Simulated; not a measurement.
# What a change does: single-point calculation on Ti

System: Ti (R-3m, 2 atoms in the cell).
Method of the first run: DFT PBEsol, scalar-relativistic, plane waves, PAW, no spin polarisation.

The structure derives from an entry of the Crystallography Open Database. Text and figures count atoms from 1; the logs count them from 0 in places.

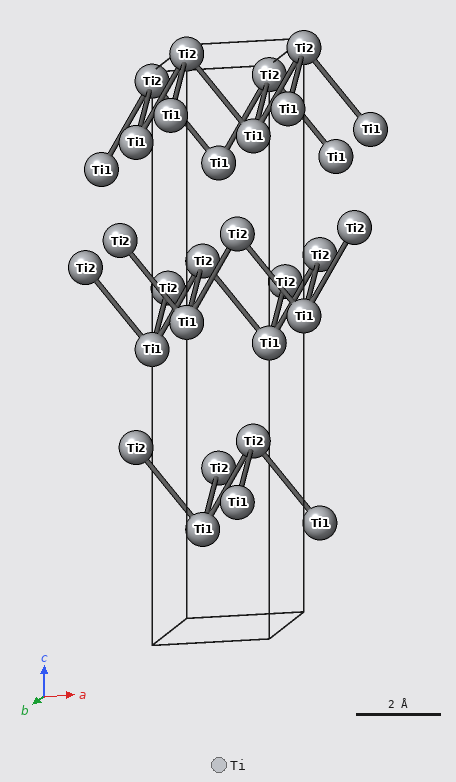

Figure 1. The input geometry (ball-and-stick view of the cell 3 times as large as that of the calculation, set on its symmetry axes, seen at an oblique angle; bonded neighbours outside the cell are drawn too; atoms are numbered from 1 in the order of the input). An atom can appear more than once, as a periodic image. Near neighbours in the periodic cell (some may lie outside the picture): Ti has 3 Ti at 2.51 Å.

Input file, the first run:
```yaml
crystal:
  lattice:
    - [0.0, -2.0279211515, -2.0279211515]
    - [-2.0279211515, 0.0, -2.0279211515]
    - [2.0279211515, 2.0279211515, -4.0558423031]
  atoms:
    - { symbol: Ti, position: [0.516014406, 0.516014406, 0.451956782] }
    - { symbol: Ti, position: [-0.016014406, -0.016014406, 0.048043218] }
basis:
  ecutwfc: 420
kpoints:
  mp_grid: { grid: [24, 24, 24] }
hamiltonian:
  xc: pbesol
scf:
  occupations: { method: gaussian, width: 0.15 }
output:
  forces: true
  stress: true
  eigenvalues: true
```

Command:
```bash
dft run input.yaml --threads 2 --pin off --max-ram 5120MiB --backend cpu --events-out ev --progress --plain --runs-dir out
```

Hardware: 2 threads of AMD EPYC (Zen 5), 32 GiB of memory available, shared host.

Output, shortened to warnings, some set-up lines, iterations and results (the first run):
```
Basis set: ecut = 420 eV, 663 PW (Γ), exchange–correlation on 40×40×72 points (8 copies of the dense FFT grid, shifted against one another)
Symmetry: 12 space group operations
k-points: 1313 of 13824
Initial density: superposition of atomic densities (neutral atoms: chi_scale 0, normalization atom), corrected by the library's trained network
[...]
SCF iter   1: F=—  HF=-4947.169580 eV  |F-HF|=—  |Δ(HF+E_count)|=         —  Δρ=9.60e-3  dr2=2.82e-2  ethr=1.77e-3  ⟨swp⟩=3.4  Hψ=85204  notcnv=0
SCF iter   2: F=—  HF=-4947.163584 eV  |F-HF|=—  |Δ(HF+E_count)|=   6.00e-3  Δρ=4.85e-3  dr2=7.66e-3  ethr=1.18e-4  ⟨swp⟩=1.0  Hψ=31512  notcnv=0
SCF iter   3: F=—  HF=-4947.161859 eV  |F-HF|=—  |Δ(HF+E_count)|=   1.72e-3  Δρ=5.51e-4  dr2=2.90e-4  ethr=3.19e-5  ⟨swp⟩=2.1  Hψ=27626  notcnv=0
SCF iter   4: F=—  HF=-4947.161865 eV  |F-HF|=—  |Δ(HF+E_count)|=   5.58e-6  Δρ=4.39e-4  dr2=2.48e-4  ethr=1.21e-6  ⟨swp⟩=2.0  Hψ=31944  notcnv=0
SCF iter   5: F=—  HF=-4947.161806 eV  |F-HF|=—  |Δ(HF+E_count)|=   5.84e-5  Δρ=4.97e-5  dr2=3.92e-7  ethr=1.03e-6  ⟨swp⟩=2.0  Hψ=26560  notcnv=0
SCF iter   6: F=—  HF=-4947.161805 eV  |F-HF|=—  |Δ(HF+E_count)|=   1.85e-6  Δρ=1.05e-5  dr2=2.55e-8  ethr=4.17e-10  ⟨swp⟩=5.0  Hψ=89523  notcnv=0
SCF iter   7: F=-4947.161805 eV  HF=-4947.161805 eV  |F-HF|=1.82e-12  |Δ(HF+E_count)|=   9.31e-9  Δρ=1.00e-6  dr2=1.10e-10  ethr=1.06e-10  ⟨swp⟩=2.0  Hψ=63345  notcnv=0
SCF 1 converged in 7 iterations: F = -4947.161805 eV  dr2 = 1.10e-10
SCF converged after 7 iterations
Free energy (F): -4947.161805 eV
Harris-Foulkes:  -4947.161805 eV  (|F-HF|=1.82e-12)
Internal energy: -4947.125491 eV  (E = F + TS)
E sigma→0 (E₀):  -4947.143648 eV
Entropy (-TS):   -0.036314 eV (-18.157 meV/atom)
Fermi energy:    13.787073 eV
--- Per-component energies (eV) ---
  E_band       = -298.588442
  E_kinetic    = 550.640204
  E_local      = -1727.117483  (includes V_loc(G=0)·N_el)
  E_nonlocal   = 20.217090
  E_hartree    = 722.937676
  E_xc         = -194.771953
  E_vxc        = -244.846680  (∫ρ·V_xc dr)
  E_paw        = -2046.421668  (= ΣΔE_a)
  E_vpaw       = -343.357211  (= ΣTr[D̂ρ^β])
  E_aug_tail   = 0.000230  (compensation charges beyond the density's cutoff)
  E_ewald      = -2272.888356
  E_core_change = 0.278769  (= ΣΔE_core)
  E_smearing   = -0.036314  (= −TS)
  E_closure    = 0.000000  (closes the sum)
  Σ components = -4947.161805   (vs F -4947.161805, Δ=0.00e0)
--- Forces (eV/Å), atoms counted from 1 ---
  atom   1  Ti     1.74644682     1.74644682    -1.74644682
  atom   2  Ti    -1.74644682    -1.74644682     1.74644682
  max |Σ_I F_I| component: 4.44e-16 eV/Å
--- Stress (GPa, compression-positive) ---
        9.588728       2.619006      -2.619006
        2.619006       9.588728      -2.619006
       -2.619006      -2.619006       9.588728
  P = ⅓ Tr σ = 9.5887 GPa (95.887 kbar)
```

For the second run the input was changed thus:
```diff
+  mixing: { algorithm: broyden, beta: 0.2 }
```

Predict how the results change.

Both reach the same energy, so the change doesn't alter the result. The SCF takes 9 iterations against 7.

Output, shortened to warnings, some set-up lines, iterations and results (the second run):
```
Basis set: ecut = 420 eV, 663 PW (Γ), exchange–correlation on 40×40×72 points (8 copies of the dense FFT grid, shifted against one another)
Symmetry: 12 space group operations
k-points: 1313 of 13824
Initial density: superposition of atomic densities (neutral atoms: chi_scale 0, normalization atom), corrected by the library's trained network
[...]
SCF iter   1: F=—  HF=-4947.169578 eV  |F-HF|=—  |Δ(HF+E_count)|=         —  Δρ=9.60e-3  dr2=2.82e-2  ethr=1.77e-3  ⟨swp⟩=3.4  Hψ=85204  notcnv=0
SCF iter   2: F=—  HF=-4947.165517 eV  |F-HF|=—  |Δ(HF+E_count)|=   4.06e-3  Δρ=7.09e-3  dr2=1.53e-2  ethr=1.18e-4  ⟨swp⟩=1.0  Hψ=31512  notcnv=0  κ⁻¹=1.0e0(r=1)
SCF iter   3: F=—  HF=-4947.161772 eV  |F-HF|=—  |Δ(HF+E_count)|=   3.75e-3  Δρ=1.79e-3  dr2=4.44e-4  ethr=6.38e-5  ⟨swp⟩=3.0  Hψ=41620  notcnv=0  κ⁻¹=4.1e-4(r=2)
SCF iter   4: F=—  HF=-4947.161802 eV  |F-HF|=—  |Δ(HF+E_count)|=   2.99e-5  Δρ=4.36e-4  dr2=8.52e-5  ethr=1.85e-6  ⟨swp⟩=2.0  Hψ=34305  notcnv=0  κ⁻¹=1.5e-5(r=3)
SCF iter   5: F=—  HF=-4947.161813 eV  |F-HF|=—  |Δ(HF+E_count)|=   1.07e-5  Δρ=4.71e-4  dr2=1.20e-4  ethr=3.55e-7  ⟨swp⟩=1.0  Hψ=21008  notcnv=0  κ⁻¹=8.3e-6(r=4)
SCF iter   6: F=—  HF=-4947.161800 eV  |F-HF|=—  |Δ(HF+E_count)|=   1.25e-5  Δρ=1.24e-4  dr2=2.21e-6  ethr=3.55e-7  ⟨swp⟩=2.3  Hψ=30297  notcnv=0  κ⁻¹=4.1e-7(r=5)
SCF iter   7: F=—  HF=-4947.161804 eV  |F-HF|=—  |Δ(HF+E_count)|=   4.29e-6  Δρ=3.61e-5  dr2=1.71e-7  ethr=9.19e-9  ⟨swp⟩=3.0  Hψ=39295  notcnv=0  κ⁻¹=2.2e-8(r=6)
SCF iter   8: F=—  HF=-4947.161805 eV  |F-HF|=—  |Δ(HF+E_count)|=   4.04e-7  Δρ=2.78e-5  dr2=4.85e-7  ethr=4.17e-10  ⟨swp⟩=5.0  Hψ=83539  notcnv=0  κ⁻¹=1.1e-8(r=7)
SCF iter   9: F=-4947.161805 eV  HF=-4947.161805 eV  |F-HF|=4.12e-9  |Δ(HF+E_count)|=   1.04e-7  Δρ=3.18e-6  dr2=4.39e-9  ethr=4.17e-10  ⟨swp⟩=2.0  Hψ=76258  notcnv=0
SCF 1 converged in 9 iterations: F = -4947.161805 eV  dr2 = 4.39e-9
SCF converged after 9 iterations
Stability not checked: this state was not tested for a lower state beside it, because the mixer in use, unlike msr1, does not test its closes by its own steps (another_mixer; see scf.mixing.algorithm and scf.lower_state_search)
Free energy (F): -4947.161805 eV
Harris-Foulkes:  -4947.161805 eV  (|F-HF|=4.12e-9)
Internal energy: -4947.125491 eV  (E = F + TS)
E sigma→0 (E₀):  -4947.143648 eV
Entropy (-TS):   -0.036314 eV (-18.157 meV/atom)
Fermi energy:    13.787064 eV
--- Per-component energies (eV) ---
  E_band       = -298.588652
  E_kinetic    = 550.640388
  E_local      = -1727.118432  (includes V_loc(G=0)·N_el)
  E_nonlocal   = 20.217135
  E_hartree    = 722.938502
  E_xc         = -194.772006
  E_vxc        = -244.846751  (∫ρ·V_xc dr)
  E_paw        = -2046.421720  (= ΣΔE_a)
  E_vpaw       = -343.357210  (= ΣTr[D̂ρ^β])
  E_aug_tail   = 0.000230  (compensation charges beyond the density's cutoff)
  E_ewald      = -2272.888356
  E_core_change = 0.278769  (= ΣΔE_core)
  E_smearing   = -0.036314  (= −TS)
  E_closure    = 0.000000  (closes the sum)
  Σ components = -4947.161805   (vs F -4947.161805, Δ=0.00e0)
--- Forces (eV/Å), atoms counted from 1 ---
  atom   1  Ti     1.74638835     1.74638835    -1.74638835
  atom   2  Ti    -1.74638835    -1.74638835     1.74638835
  max |Σ_I F_I| component: 2.22e-16 eV/Å
--- Stress (GPa, compression-positive) ---
        9.588604       2.618969      -2.618969
        2.618969       9.588604      -2.618969
       -2.618969      -2.618969       9.588604
  P = ⅓ Tr σ = 9.5886 GPa (95.886 kbar)
```

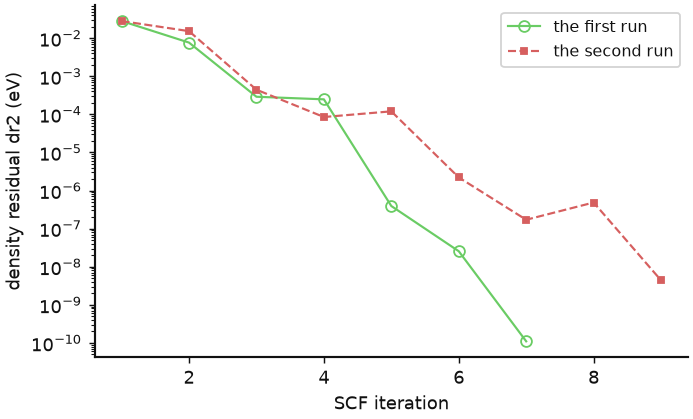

Figure 2. Convergence of the two runs: density residual dr2 against the SCF iteration. The first run takes 7 iterations in all, and the second run takes 9.

The two runs side by side:

| quantity | the first run | the second run |
| --- | --- | --- |
| outcome | converged | converged |
| free energy per atom (eV) | −2473.5809 | −2473.5809 |
| energy per atom, smearing taken to zero (eV) | −2473.5718 | −2473.5718 |
| gap on the mesh (eV) | 0.00 | 0.00 |
| pressure (GPa) | 9.59 | 9.59 |
| largest force (eV/Å) | 3.025 | 3.025 |
| SCF iterations | 7 | 9 |
| irreducible k-points | 1313 | 1313 |
| plane waves at Γ | 663 | 663 |
| wall time (shared host) | 6.7 s | 7.2 s |

For both runs: The cell is under a pressure of 9.6 GPa at this level, so it is not at its volume of zero pressure.
